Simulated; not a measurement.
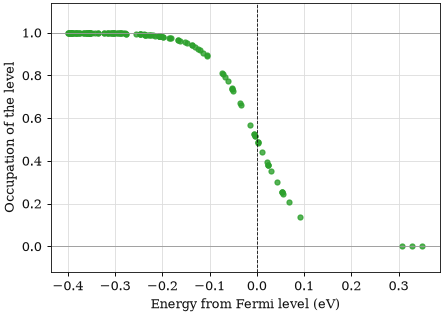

Occupations of the one-electron levels of the k mesh against their energy, from a run on EuMnO₃, space group Pm-3m (No. 221), 5 atoms in the cell, with the program.

Question: Which smearing scheme was used (Fermi-Dirac, Gaussian, Methfessel-Paxton or cold), and about what width?

Answer: Fermi-Dirac smearing with a width of 0.05 eV. The occupations stay between 0 and 1 and have long exponential tails; the slope at the Fermi level is 1/(4 × width).

Time and hardware: the run behind this (5 atoms in its input) needed 4 min on one thread of Arm Neoverse V1. The host was shared, and the program was a development build.
